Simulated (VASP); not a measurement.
```
Ta
1.0
     4.22000    0.00000    0.00000
     0.00000    4.22000    0.00000
     0.00000    0.00000    4.22000
Ta
4
Direct
  0.00000 0.00000 0.00000
  0.50000 0.50000 0.00000
  0.50000 0.00000 0.50000
  0.00000 0.50000 0.50000
```

Space group Fm-3m.

These are results of Kohn-Sham DFT of a periodic cell, PBE, VASP PAW PBE potentials, recommended (VASP), not measurements.

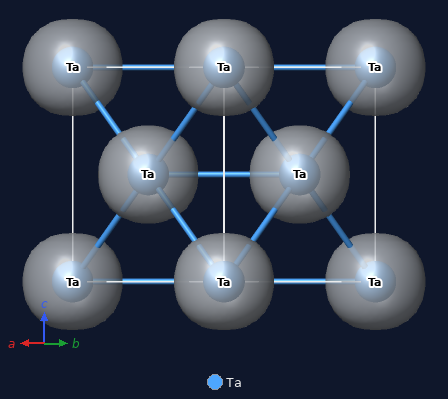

Ta. Isosurface of the valence electron density at 0.6 e/Å³ (grey), seen along [110]. Sticks mark near contacts.

In a PAW calculation such maps are meaningful between the atoms, not at the nuclei.

Which contacts does the surface bridge?

Answer. At this value the density breaks into separate islands; it holds about 60 % of the electrons treated as valence. It bridges none of the near contacts. It is pinched off along the shortest Ta–Ta (2.98 Å) contacts. On the grid the lowest density along these lines, outside the cores, is 0.27 e/Å³ (Ta–Ta, 2.98 Å).

Time and hardware: the PBE single point behind this took 6.3 s (wall time) on one MPI rank of AMD EPYC 9R45 (Zen 5). The command was `mpirun -np 1 vasp_std > vasp.out`. The host was shared with other jobs, which can slow a run.
